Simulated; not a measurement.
System: zincblende InP, space group F-43m (No. 216), 2 atoms in the primitive cell; cubic a = 5.861 Å. Run without spin-orbit coupling: revPBE, built-in PAW, 8×8×8 k mesh, 420 eV cutoff, Fermi-Dirac smearing of 0.05 eV. Run with it: revPBE with D4 dispersion, built-in PAW, 8×8×8 k mesh, 420 eV cutoff, Fermi-Dirac smearing of 0.05 eV. Neither carries moments.

Without spin-orbit coupling the direct gap is 0.81 eV at Γ.

Q: What does spin-orbit coupling change near the gap?

A: The threefold valence top at Γ (six states with spin) splits into a fourfold level on top and a twofold one 0.097 eV below it, the split-off level. The vertical gap goes from 0.81 to 0.79 eV at Γ. A third of the splitting is 0.03 eV, which accounts for the change at Γ: the fourfold level rises by about that much. The smallest gap over all k points computed narrows from 0.81 eV (valence top at Γ, conduction bottom at Γ) to 0.79 eV.

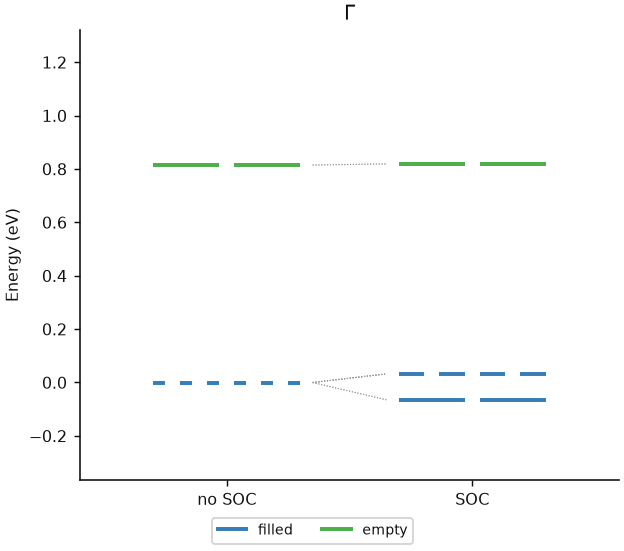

Levels at Γ, each bar one state with spin counted. Zero is the valence top without spin-orbit coupling, and the two sets are aligned on the mean of the six top valence states at Γ.

The PAW data sets were made with another functional. LDA, GGA and most meta-GGA functionals understate gaps.

Wall times with 2 atoms in the input: revPBE+D4 single point with spin-orbit coupling, 3.6 s; revPBE band structure, 4.9 s. They ran on 2 threads of Arm Neoverse V2. The times give a sense of scale, and aren't a controlled comparison. The hosts were shared, so the times are rough. The program was a development build.
